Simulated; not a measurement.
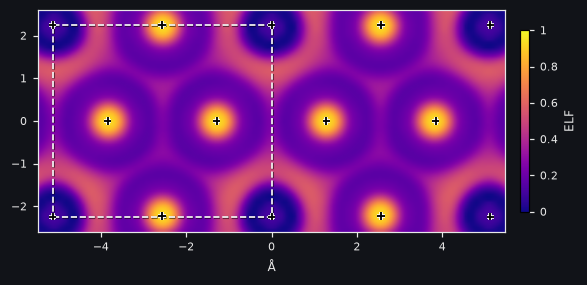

The electron localisation function on a plane through atoms (crosses mark nuclei in the plane).

Method: DFT r2SCAN, scalar-relativistic, plane waves, PAW.

Candidates:
A. AlCu₃, a = 4.19 Å, b = 5.13 Å, c = 4.49 Å, α = 90.00°, β = 90.00°, γ = 90.00°. Space group Pmmn; a structure from a database of computed crystals, not necessarily the ambient phase; computed without spin polarisation.
B. BiSe₂, a = 16.79 Å, b = 4.20 Å, c = 12.42 Å, α = 90.00°, β = 126.91°, γ = 90.00°. Space group C2/m; a structure from a database of computed crystals, not necessarily the ambient phase.

### Which candidate gave the map?

Candidate A: AlCu₃ on the (100) plane of the conventional cell, which holds Al and Cu. Cu–Cu (2.57 Å): the ELF is about 0.25 at the midpoint; no shared electron pair shows on this line. Al–Cu (2.57 Å): the ELF is about 0.40 at the midpoint.

Run time: one of the runs behind this, the r2SCAN cell relaxation (8 atoms in its input), took 5.7 min (wall time) on 2 threads of Arm Neoverse V2, with a peak memory of 1.1 GiB. The host was shared with other jobs. The program was a development build.
